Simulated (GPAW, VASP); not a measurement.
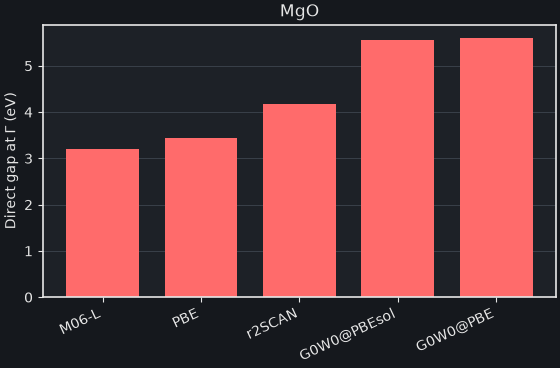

Direct gap at Γ, by several methods on one cell of MgO, space group P-6m2 (No. 187), 2 atoms in the cell; a = 2.938 Å, c = 2.680 Å (hexagonal axes). All runs are without spin-orbit coupling and carry no moments. The smallest gap is indirect or lies off these points.

How do the methods rank at Γ?

From low to high: M06-L 3.20, PBE 3.44, r2SCAN 4.17, G0W0@PBEsol 5.56, G0W0@PBE 5.61 eV. Too close to rank are G0W0@PBEsol against G0W0@PBE (different programs, potentials, meshes, cutoffs and GW settings).

| method | program | Γ (eV) |
| --- | --- | --- |
| M06-L | GPAW | 3.20 |
| PBE | GPAW | 3.44 |
| r2SCAN | VASP | 4.17 |
| G0W0@PBEsol | VASP | 5.56 |
| G0W0@PBE | GPAW | 5.61 |

Settings. M06-L: GPAW PAW data sets (gpaw-data 1.2.1), 7×7×7 k mesh, 800 eV cutoff, Fermi-Dirac smearing of 0.05 eV (GPAW 26.7.0). PBE: GPAW PAW data sets (gpaw-data 1.2.1), 10×10×10 k mesh, 800 eV cutoff, Fermi-Dirac smearing of 0.05 eV (GPAW 26.7.0). r2SCAN: VASP PAW PBE potentials, release 64 (Mg, O), 10×10×10 k mesh, 520 eV cutoff, Fermi-Dirac smearing of 0.05 eV (VASP 6.6.1). G0W0@PBEsol: PBEsol, VASP PAW PBE potentials, release 64 (Mg_GW, O_GW), 5×5×5 k mesh, 450 eV cutoff, Gaussian smearing of 0.01 eV (VASP 6.6.1), G0W0 with cutoff of the response function 150 eV, frequency points 48, empty bands 123 and GW iterations 1. G0W0@PBE: PBE, GPAW PAW data sets (gpaw-data 1.2.1), 6×6×6 k mesh, 600 eV cutoff, Fermi-Dirac smearing of 0.001 eV (GPAW 26.7.0), G0W0 with response cutoff 150 eV, frequency model plasmon pole and response bands 83, extrapolated in the response cutoff.

These are five of the 11 methods that were run on this cell. The runs come from different programs and meshes, which adds differences of its own. The usual form of MgO is rocksalt. M06-L, r2SCAN and G0W0@PBEsol: the PAW data sets were made with another functional. LDA, GGA and most meta-GGA functionals understate gaps. G0W0@PBEsol: the k mesh is coarse, so the values aren't converged. G0W0@PBEsol: bands, screening cutoff and mesh are small and nothing is extrapolated, so the quasiparticle values aren't converged. G0W0@PBE: the k mesh is coarse. G0W0@PBE: the quasiparticle gap is taken among the few k points that were corrected. G0W0@PBE: the long-wavelength limit can be off by a per cent or two. Over all k points computed the smallest gap is 2.80 eV in M06-L, 3.05 eV in PBE (mesh alone), 3.77 eV in r2SCAN (mesh alone), 5.13 eV in G0W0@PBEsol (mesh alone) and 5.18 eV in G0W0@PBE (mesh alone), and a mesh with an odd division can miss a smaller one. The GW runs differ in bands or cutoffs. The GW values that aren't extrapolated fall short of the basis limit.

Wall times: PBE single point in GPAW, 17 s on one thread; M06-L band structure in GPAW, 3.1 min on one thread. Between them, the runs used one thread of various AMD EPYC and Intel Xeon processors. The times give a sense of scale, and aren't a controlled comparison. The hosts were shared with other jobs, which can slow a run.
